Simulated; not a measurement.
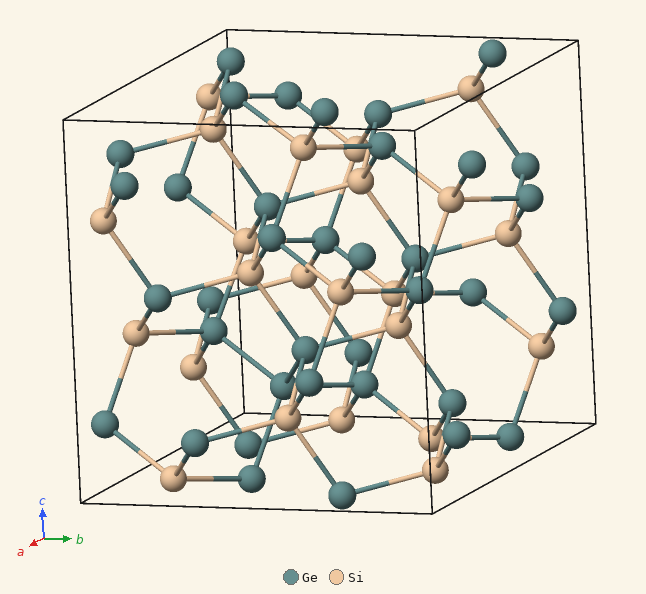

The crystal in a ball-and-stick representation, seen slightly off an axis. The frame is the simulation cell; atoms at its boundary are shown with their periodic copies. Cell: a = 10.226 Å, b = 10.226 Å, c = 10.226 Å, α = 83.80°, β = 83.80°, γ = 83.80°.

- The structure is one of Si₂₃Ge₂₅.
- It takes space group R3 (No. 146) on a rhombohedral (trigonal R) lattice.
- Counting shared atoms by their share gives 23 Si, 25 Ge, or 48 atoms.
- The coordination, counted out to bonding distance, is Si 4 and Ge 4.

The model was built from a structure listed in the Materials Project, repeated into a supercell with a point defect put in. The atoms were relaxed in a fixed cell with DFT PBE, scalar-relativistic, plane waves, PAW.

Timing: a run of the PBE relaxation behind this (48 atoms in its input) took 7.8 min on 4 threads of Arm Neoverse N1, with a peak memory of 4.7 GiB. The host was shared, and the program was a development build.
